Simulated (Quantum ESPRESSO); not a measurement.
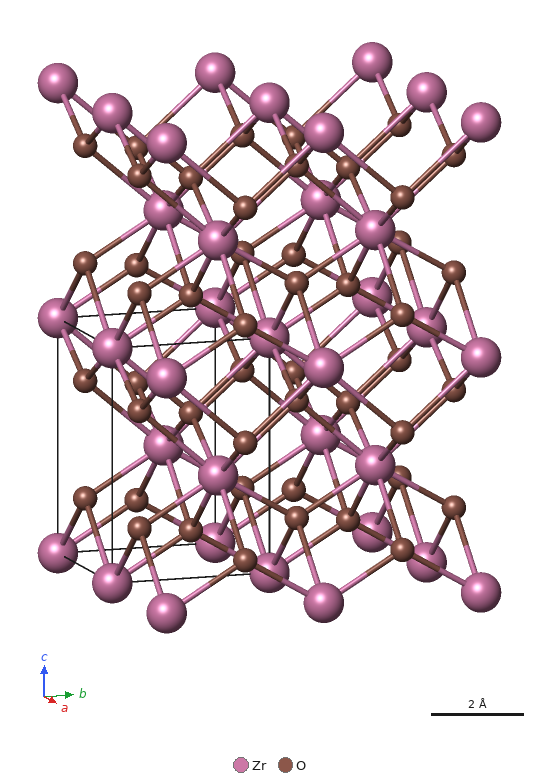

**Figure 1.** The structure as given in the input (ball-and-stick view of the cell of the calculation, repeated 2 × 2 × 2, seen slightly off an axis). Near neighbours in the crystal (not all of them lie inside the picture): Zr has 8 O at 2.10 to 2.38 Å; O has 4 Zr at 2.10 to 2.38 Å.

Single-point calculation, with input and output: ZrO₂ (part 1 of 2)

- system: ZrO₂ (P4₂/nmc, 6 atoms in the cell)
- method: Kohn-Sham DFT of a periodic cell, PBE, GBRV 1.5 PBE, no spin polarisation (Quantum ESPRESSO 7.5)

The structure derives from an entry of the Crystallography Open Database. The volume is scaled by 1.02.

The program's output
```
This program is part of the open-source Quantum ESPRESSO suite
     for quantum simulation of materials; please cite
         "P. Giannozzi et al., J. Phys.:Condens. Matter 21 395502 (2009);
         "P. Giannozzi et al., J. Phys.:Condens. Matter 29 465901 (2017);
         "P. Giannozzi et al., J. Chem. Phys. 152 154105 (2020);
          URL
     in publications or presentations arising from this work. More details at

     Message from routine setup:
     using ibrav=0 with symmetry is DISCOURAGED, use correct ibrav instead

     K-points division:     npool     =       2
     Subspace diagonalization in iterative solution of the eigenvalue problem:
     a serial algorithm will be used

     G-vector sticks info
     --------------------
     sticks:   dense  smooth     PW     G-vecs:    dense   smooth      PW
     Sum        1353     673    193                53155    18835    3015

     Using Slab Decomposition

     bravais-lattice index     =            0
     lattice parameter (alat)  =       6.8406  a.u.
     unit-cell volume          =     460.8276 (a.u.)^3
     number of atoms/cell      =            6
     number of atomic types    =            2
     number of electrons       =        48.00
     number of Kohn-Sham states=           33
     kinetic-energy cutoff     =      45.0000  Ry
     charge density cutoff     =     360.0000  Ry
     scf convergence threshold =      1.2E-09
     mixing beta               =       0.5000
     number of iterations used =            8  plain     mixing
     Exchange-correlation= SLA  PW   PBE  PBE
                           (   1   4   3   4   0   0   0)

     celldm(1)=   6.840650  celldm(2)=   0.000000  celldm(3)=   0.000000
     celldm(4)=   0.000000  celldm(5)=   0.000000  celldm(6)=   0.000000

     crystal axes: (cart. coord. in units of alat)
               a(1) = (   1.000000   0.000000   0.000000 )
               a(2) = (   0.000000   1.000000   0.000000 )
               a(3) = (   0.000000   0.000000   1.439615 )

     reciprocal axes: (cart. coord. in units 2 pi/alat)
               b(1) = (  1.000000  0.000000  0.000000 )
               b(2) = (  0.000000  1.000000  0.000000 )
               b(3) = (  0.000000  0.000000  0.694630 )

     PseudoPot. # 1 for Zr read from file:
     zr_pbe_v1.uspp.F.UPF
     Pseudo is Ultrasoft + core correction, Zval = 12.0
     Generated by new atomic code, or converted to UPF format
     Using radial grid of  887 points,  6 beta functions with:
                l(1) =   0
                l(2) =   0
                l(3) =   1
                l(4) =   1
                l(5) =   2
                l(6) =   2
     Q(r) pseudized with  6 coefficients,  rinner =    1.200   1.200   1.200
                                                       1.200   1.200

     PseudoPot. # 2 for O  read from file:
     o_pbe_v1.2.uspp.F.UPF
     Pseudo is Ultrasoft + core correction, Zval =  6.0
     Generated by new atomic code, or converted to UPF format
     Using radial grid of  737 points,  5 beta functions with:
                l(1) =   0
                l(2) =   0
                l(3) =   1
                l(4) =   1
                l(5) =   2
     Q(r) pseudized with  8 coefficients,  rinner =    0.900   0.900   0.900
                                                       0.900   0.900

     atomic species   valence    mass     pseudopotential
     Zr               12.00    91.22400     Zr( 1.00)
     O                 6.00    15.99900     O ( 1.00)

     16 Sym. Ops., with inversion, found ( 8 have fractional translation)

   Cartesian axes

     site n.     atom                  positions (alat units)
         1        Zr     tau(   1) = (   0.5000000   0.5000000   0.7198076  )
         2        Zr     tau(   2) = (   0.0000000   0.0000000   0.0000000  )
         3        O      tau(   3) = (   0.5000000   0.0000000   1.1473733  )
         4        O      tau(   4) = (   0.5000000   0.0000000   0.4275657  )
         5        O      tau(   5) = (   0.0000000   0.5000000   1.0120494  )
         6        O      tau(   6) = (   0.0000000   0.5000000   0.2922419  )

     number of k points=    30  Fermi-Dirac smearing, width (Ry)=  0.0037
                       cart. coord. in units 2pi/alat
        k(    1) = (   0.0000000   0.0000000   0.0000000), wk =   0.0081633
        k(    2) = (   0.0000000   0.0000000   0.1389260), wk =   0.0163265
        k(    3) = (   0.0000000   0.0000000   0.2778520), wk =   0.0163265
        k(    4) = (   0.0000000   0.1428571   0.0000000), wk =   0.0326531
        k(    5) = (   0.0000000   0.1428571   0.1389260), wk =   0.0653061
        k(    6) = (   0.0000000   0.1428571   0.2778520), wk =   0.0653061
        k(    7) = (   0.0000000   0.2857143   0.0000000), wk =   0.0326531
        k(    8) = (   0.0000000   0.2857143   0.1389260), wk =   0.0653061
        k(    9) = (   0.0000000   0.2857143   0.2778520), wk =   0.0653061
        k(   10) = (   0.0000000   0.4285714   0.0000000), wk =   0.0326531
        k(   11) = (   0.0000000   0.4285714   0.1389260), wk =   0.0653061
        k(   12) = (   0.0000000   0.4285714   0.2778520), wk =   0.0653061
        k(   13) = (   0.1428571   0.1428571   0.0000000), wk =   0.0326531
        k(   14) = (   0.1428571   0.1428571   0.1389260), wk =   0.0653061
        k(   15) = (   0.1428571   0.1428571   0.2778520), wk =   0.0653061
        k(   16) = (   0.1428571   0.2857143   0.0000000), wk =   0.0653061
        k(   17) = (   0.1428571   0.2857143   0.1389260), wk =   0.1306122
        k(   18) = (   0.1428571   0.2857143   0.2778520), wk =   0.1306122
        k(   19) = (   0.1428571   0.4285714   0.0000000), wk =   0.0653061
        k(   20) = (   0.1428571   0.4285714   0.1389260), wk =   0.1306122
        k(   21) = (   0.1428571   0.4285714   0.2778520), wk =   0.1306122
        k(   22) = (   0.2857143   0.2857143   0.0000000), wk =   0.0326531
        k(   23) = (   0.2857143   0.2857143   0.1389260), wk =   0.0653061
        k(   24) = (   0.2857143   0.2857143   0.2778520), wk =   0.0653061
        k(   25) = (   0.2857143   0.4285714   0.0000000), wk =   0.0653061
        k(   26) = (   0.2857143   0.4285714   0.1389260), wk =   0.1306122
        k(   27) = (   0.2857143   0.4285714   0.2778520), wk =   0.1306122
        k(   28) = (   0.4285714   0.4285714   0.0000000), wk =   0.0326531
        k(   29) = (   0.4285714   0.4285714   0.1389260), wk =   0.0653061
        k(   30) = (   0.4285714   0.4285714   0.2778520), wk =   0.0653061

     Dense  grid:    53155 G-vectors     FFT dimensions: (  48,  48,  60)

     Smooth grid:    18835 G-vectors     FFT dimensions: (  30,  30,  48)

     Check: negative core charge=   -0.000002

     Initial potential from superposition of free atoms

     starting charge      47.9957, renormalised to      48.0000

     negative rho (up, down):  1.238E-01 0.000E+00
     Starting wfcs are   42 randomized atomic wfcs

     Self-consistent Calculation

     iteration #  1     ecut=    45.00 Ry     beta= 0.50
     Davidson diagonalization with overlap
     ethr =  1.00E-02,  avg # of iterations =  2.0

     negative rho (up, down):  1.276E-01 0.000E+00

     total energy              =    -327.58353629 Ry
     estimated scf accuracy    <       2.27463502 Ry

     iteration #  2     ecut=    45.00 Ry     beta= 0.50
     Davidson diagonalization with overlap
     ethr =  4.74E-03,  avg # of iterations =  3.0

     negative rho (up, down):  1.290E-01 0.000E+00

     total energy              =    -328.18759231 Ry
     estimated scf accuracy    <       1.14954268 Ry

     iteration #  3     ecut=    45.00 Ry     beta= 0.50
     Davidson diagonalization with overlap
     ethr =  2.39E-03,  avg # of iterations =  2.0

     negative rho (up, down):  1.315E-01 0.000E+00

     total energy              =    -328.41480783 Ry
     estimated scf accuracy    <       0.02220693 Ry

     iteration #  4     ecut=    45.00 Ry     beta= 0.50
     Davidson diagonalization with overlap
     ethr =  4.63E-05,  avg # of iterations =  3.3

     negative rho (up, down):  1.324E-01 0.000E+00

     total energy              =    -328.41859387 Ry
     estimated scf accuracy    <       0.00073515 Ry

     iteration #  5     ecut=    45.00 Ry     beta= 0.50
     Davidson diagonalization with overlap
     ethr =  1.53E-06,  avg # of iterations =  4.6

     negative rho (up, down):  1.324E-01 0.000E+00

     total energy              =    -328.41857124 Ry
     estimated scf accuracy    <       0.00021927 Ry

     iteration #  6     ecut=    45.00 Ry     beta= 0.50
     Davidson diagonalization with overlap
     ethr =  4.57E-07,  avg # of iterations =  2.3

     negative rho (up, down):  1.324E-01 0.000E+00

     total energy              =    -328.41863353 Ry
     estimated scf accuracy    <       0.00005307 Ry

     iteration #  7     ecut=    45.00 Ry     beta= 0.50
     Davidson diagonalization with overlap
     ethr =  1.11E-07,  avg # of iterations =  1.3

     negative rho (up, down):  1.324E-01 0.000E+00

     total energy              =    -328.41863965 Ry
     estimated scf accuracy    <       0.00000212 Ry

     iteration #  8     ecut=    45.00 Ry     beta= 0.50
     Davidson diagonalization with overlap
     ethr =  4.41E-09,  avg # of iterations =  3.4

     negative rho (up, down):  1.324E-01 0.000E+00

     total energy              =    -328.41864056 Ry
     estimated scf accuracy    <       0.00000090 Ry

     iteration #  9     ecut=    45.00 Ry     beta= 0.50
     Davidson diagonalization with overlap
     ethr =  1.87E-09,  avg # of iterations =  2.0

     negative rho (up, down):  1.324E-01 0.000E+00

     total energy              =    -328.41864060 Ry
     estimated scf accuracy    <       0.00000008 Ry

     iteration # 10     ecut=    45.00 Ry     beta= 0.50
     Davidson diagonalization with overlap
     ethr =  1.76E-10,  avg # of iterations =  2.8

     negative rho (up, down):  1.324E-01 0.000E+00

     total energy              =    -328.41864062 Ry
     estimated scf accuracy    <          7.4E-09 Ry

     iteration # 11     ecut=    45.00 Ry     beta= 0.50
     Davidson diagonalization with overlap
     ethr =  1.54E-11,  avg # of iterations =  1.8

     negative rho (up, down):  1.324E-01 0.000E+00

     End of self-consistent calculation

          k = 0.0000 0.0000 0.0000 (  2373 PWs)   bands (ev):

   -36.4335 -36.3833 -14.9388 -14.4346 -14.4346 -14.3252 -14.2912 -14.2912
    -6.3777  -5.1559  -4.5529  -4.2037   6.1965   6.5326   6.6678   6.6678
     8.6629   8.6629   9.8398   9.8398  10.5797  10.9892  10.9988  10.9988
    15.0613  15.5644  16.1375  16.2686  17.5681  17.9381  18.9322  18.9322
    20.5906

          k = 0.0000 0.0000 0.1389 (  2353 PWs)   bands (ev):

   -36.4287 -36.3881 -14.8867 -14.4211 -14.4211 -14.3915 -14.3050 -14.3050
    -6.2142  -5.0747  -4.7488  -4.3021   6.5217   6.7765   6.7765   6.8889
     8.2640   8.2640   9.9722  10.1673  10.1673  10.4242  11.0279  11.0279
    15.1597  15.7104  16.1319  16.1780  18.0595  18.4563  18.9923  18.9923
    20.3348

          k = 0.0000 0.0000 0.2779 (  2377 PWs)   bands (ev):

   -36.4162 -36.4007 -14.7447 -14.5563 -14.3858 -14.3858 -14.3409 -14.3409
    -5.7814  -5.2272  -4.8525  -4.5569   7.0906   7.0906   7.4221   7.6474
     7.6474   7.8532   8.6933   9.1662  10.5317  10.5317  11.0748  11.0748
    15.4312  15.7998  16.0268  16.2180  19.0428  19.2125  19.2125  19.5167
    19.8103

          k = 0.0000 0.1429 0.0000 (  2355 PWs)   bands (ev):

   -36.4282 -36.3829 -14.8974 -14.5120 -14.4245 -14.3810 -14.3356 -14.2952
    -6.1964  -5.0838  -4.5876  -4.2850   6.1766   6.6207   6.7992   7.2009
     8.4357   8.6637   9.6544   9.7735  10.4951  10.6320  10.9340  11.0315
    15.3877  15.6863  16.0418  16.2896  17.6727  18.3502  18.6111  18.9726
    20.1648

          k = 0.0000 0.1429 0.1389 (  2352 PWs)   bands (ev):

   -36.4239 -36.3873 -14.8599 -14.4941 -14.4568 -14.4123 -14.3245 -14.3076
    -6.0563  -5.0283  -4.7477  -4.3629   6.4552   6.8357   6.8903   7.4195
     8.1841   8.2504   9.8681  10.0175  10.1747  10.4268  10.6859  10.9115
    15.4299  15.7863  16.1262  16.1506  18.0438  18.6570  18.6801  19.0456
    20.0598

          k = 0.0000 0.1429 0.2779 (  2352 PWs)   bands (ev):

   -36.4126 -36.3986 -14.7569 -14.6046 -14.4363 -14.3803 -14.3526 -14.3399
    -5.6834  -5.2103  -4.8010  -4.5676   7.0163   7.1628   7.3047   7.6591
     7.8943   8.1673   8.8735   9.3177  10.2686  10.4038  10.7763  10.9059
    15.5444  15.8847  15.9965  16.2254  18.4620  18.7005  19.2402  19.3551
    19.8548

          k = 0.0000 0.2857 0.0000 (  2335 PWs)   bands (ev):

   -36.4148 -36.3834 -14.7903 -14.6678 -14.5720 -14.3977 -14.3860 -14.3081
    -5.7640  -4.9847  -4.6543  -4.4523   6.5171   6.8063   7.1800   7.9386
     8.3111   8.7063   9.1562   9.3919   9.9076  10.3800  10.8814  11.0805
    15.6968  15.7677  15.9567  16.3464  17.8330  18.0645  19.1125  19.1875
    19.2325

          k = 0.0000 0.2857 0.1389 (  2349 PWs)   bands (ev):

   -36.4118 -36.3864 -14.8256 -14.6444 -14.5832 -14.3891 -14.3612 -14.3166
    -5.7003  -5.0663  -4.6433  -4.4708   6.7197   6.9716   7.2108   7.9866
     8.2072   8.3854   9.4481   9.6581  10.0190  10.1835  10.4587  10.8259
    15.6739  15.8444  15.9594  16.2278  17.6810  18.4546  18.6860  19.2085
    19.9515

          k = 0.0000 0.2857 0.2779 (  2344 PWs)   bands (ev):
```

Cost: the PBE single point behind this (6 atoms in its input) took 26 s of wall time on 2 MPI ranks of Arm Neoverse V1. Command: `OMP_NUM_THREADS=1 mpirun -n 2 pw.x -nk 2 -in pw.in > pw.out`. The host was shared with other jobs.
